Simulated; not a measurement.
Consider ZrTi.

Space group P-6m2; the calculation finds a residual pressure of about −4 GPa at this fixed cell. The cell comes from a database of computed structures, not from a measurement.

```
Zr Ti
1.0
     3.10899    0.00000    0.00000
    -1.55450    2.69247    0.00000
     0.00000    0.00000    4.92047
Zr Ti
1 1
Direct
  0.00000 0.00000 0.00000
  0.33333 0.66667 0.50000
```

Level of theory: DFT PBEsol, scalar-relativistic, plane waves, PAW.

**Which states lie at the band edges, or at the Fermi level if it is a metal?**

The calculation finds no gap at the Fermi level.
The states at the Fermi level: Ti 3d (50 %) and Zr 4d (45 %) by Löwdin projection on a minimal orbital set; in space Ti about 55 % and Zr about 45 %.

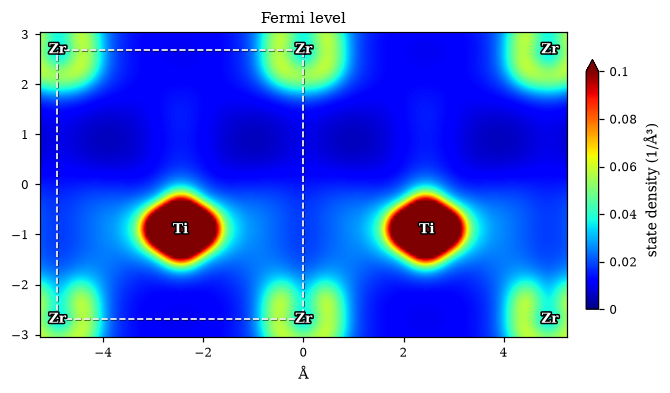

Computed densities of these states (window −0.25 to +0.25 eV about the Fermi level) on the (110) plane of the conventional cell.

In a PAW calculation such maps are meaningful between the atoms, not at the nuclei.

Of two timed runs behind this (inputs of 2 atoms), the shorter needed 12 s of wall time and the longer 24 s, on one thread of Arm Neoverse N1. The hosts were shared with other jobs. The program was a development build.
